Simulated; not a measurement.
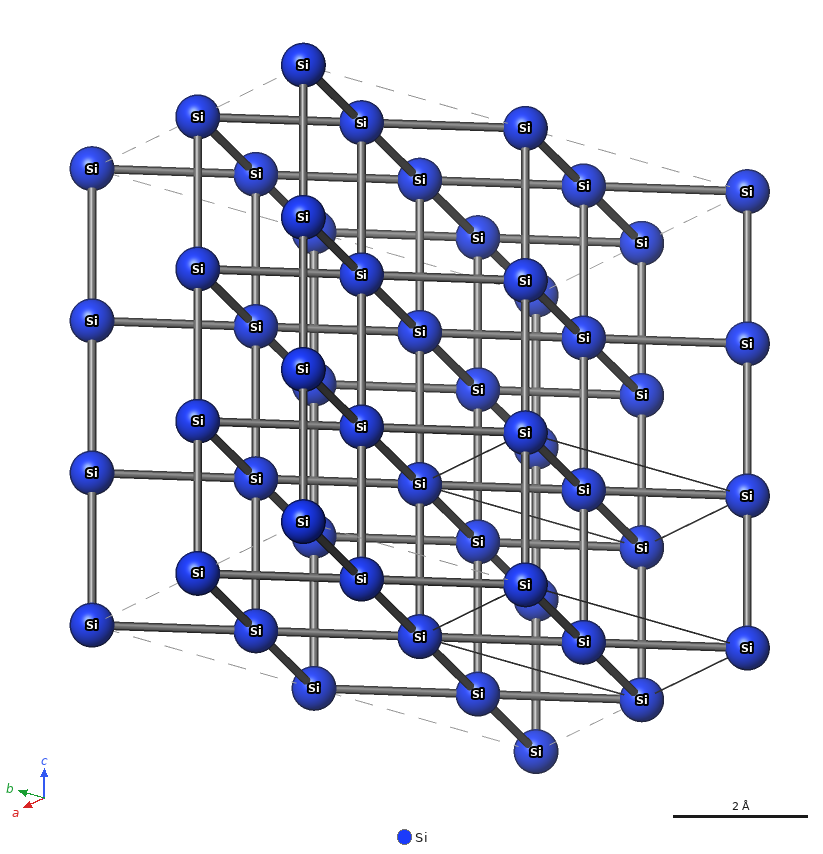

An orthographic ball-and-stick view of the structure, from a general direction. The picture spans 2×2×3 cells, one conventional unit cell being drawn with solid lines.

Si, space group Cmmm (No. 65), a = 2.62 Å, b = 4.20 Å, c = 2.47 Å, α = 90.00°, β = 90.00°, γ = 90.00°.

Computational set-up: unnamed code, DFT r2SCAN, scalar-relativistic, plane waves, PAW, E_cut = 500 eV, k-points about 0.13 Å⁻¹ apart, Gaussian smearing of 0.15 eV, no spin polarisation.

Question: Does it come out as a metal, or with a gap?

Answer: No gap: in this calculation bands cross the Fermi level.

Question: How far is the cell from zero pressure?

Answer: The computed pressure is 13.9 GPa (compressed: it would expand). The stress isn't hydrostatic: its largest component is 22.3 GPa in size.

Starting structure: a structure listed in the Materials Project. The cell was then strained or its atoms displaced on purpose. It was run through an electronic-structure code as a DFT input.

At this level of theory the run's own cell isn't at rest (compressed, at 14 GPa), so its distances can differ from those at equilibrium, the more so the softer the solid.

The r2SCAN single point behind this needed 23 s (wall time) on one thread of Intel Xeon at 2.7 GHz, with a peak memory of 0.55 GiB. Command: `dft run input.yaml --threads 1 --pin off --max-ram 2560MiB --backend cpu --events-out ev --progress --plain --runs-dir out`. The host was shared with other jobs. The program was a development build.
